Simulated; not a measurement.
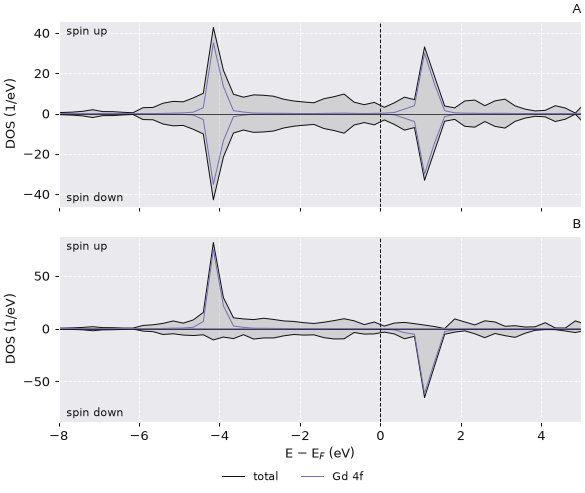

Spin-resolved densities of states of GdIr2, space group Fd-3m, 12 atoms in the cell, a database entry, rescaled, in two magnetic states on the same cell (spin down negative; each from its own Fermi level). Method: DFT with PBE, PAW plane waves, spin-polarised, 4×4×2 k mesh, 420 eV cutoff, Fermi-Dirac smearing of 0.1 eV.

Which panel is which state: antiferromagnetic and ferromagnetic?

Answer. A is antiferromagnetic (net moment 0.0 μB, local moments 28.2 μB in all, metal); B is ferromagnetic (net moment 27.7 μB, local moments 29.0 μB in all, metal). Unequal spin channels mark a net moment; equal ones mean that moments cancel or are absent.

Which of these states is lowest in energy?

Answer. The two lowest lie within 3 meV an atom, the ferromagnetic one lower, which is too close to call at this level.

Spin-orbit coupling is left out, which matters for Ir and Gd.

Run times: of two timed runs behind this (inputs of 12 atoms), the shorter took 55 s of wall time and the longer 87 s, on 2 threads (processor not recorded). The program was a development build.
